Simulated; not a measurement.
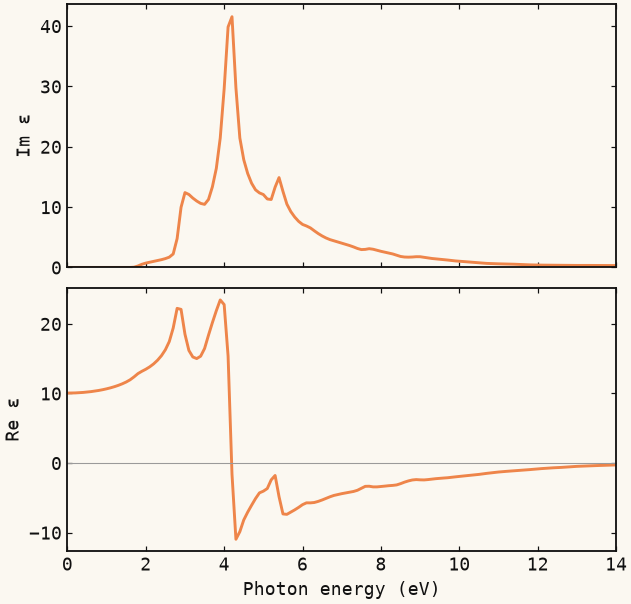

Imaginary and real parts of the dielectric function from interband transitions, 14×14×14 mesh, 0.1 eV broadening. System: AlAs, space group F-43m (No. 216), 2 atoms in the cell. Method: DFT PBE, scalar-relativistic, plane waves, PAW, no spin polarisation, 8×8×8 k mesh, Gaussian smearing of 0.01 eV.

The smallest direct gap is 1.78 eV; Im ε reaches a twentieth of its peak at about 2.7 eV, so absorption builds up slowly above the gap. The most prominent peaks of Im ε lie at 4.2 eV (42). All three diagonal components agree, so the response is isotropic. It absorbs visible light at this level: direct transitions start within the visible range (semilocal gaps are too small, so the true onset lies higher).

Independent particles: no excitons or local fields. Re ε holds only the bands summed; completed, the static electronic values are 10.09.

The run behind this (2 atoms in its input, 3 SCF iterations) took 31 s of wall time on one thread of Arm Neoverse V1, with a peak memory of 0.63 GiB. The host was shared, so the time is rough. The program was a development build.
